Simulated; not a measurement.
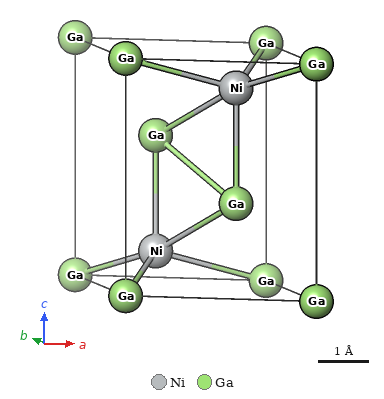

Figure: ball-and-stick view slightly off an axis. The wireframe shows the simulation cell.

```xyz
5
Lattice="4.0155 0.0000 0.0000 -2.0077 3.4775 0.0000 0.0000 0.0000 4.8483" Properties=species:S:1:pos:R:3 pbc="T T T"
Ni   -0.0002    2.3184    0.6691
Ni    2.0079    1.1591    4.1792
Ga    0.0000    0.0000    0.0000
Ga   -0.0002    2.3184    3.0302
Ga    2.0079    1.1591    1.8181
```

Computational set-up: DFT, PAW plane waves, PBEsol+U, plane waves up to 420 eV, 6×6×5 k-points, Fermi-Dirac smearing of 0.1 eV, U_eff = 1.89 eV on Ni d, collinear spins.

> What net charge does each kind of atom have (Bader)?

Ga +0.29 to +0.38 e; Ni -0.48 e.

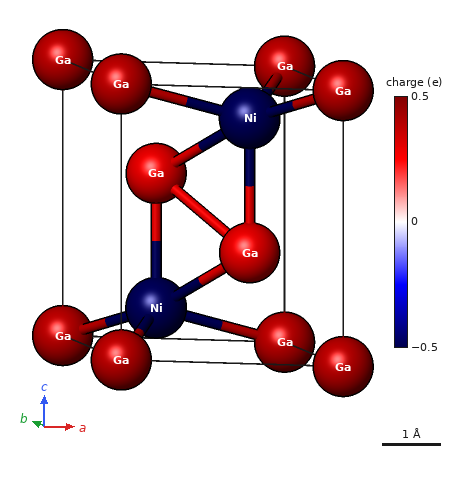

The atoms coloured by those charges.

The geometry is that of a structure as deposited in the Crystallography Open Database, scaled to 97.5 % of the listed volume, without relaxation. It went into a calculation with the program.

At this level of theory the cell isn't at rest (force components up to 0.9 eV/Å), so its distances can differ from those at equilibrium, the more so the softer the solid.

Timing: the run behind this (5 atoms in its input) took 2 min of wall time on one thread (processor not recorded). The program was a development build.
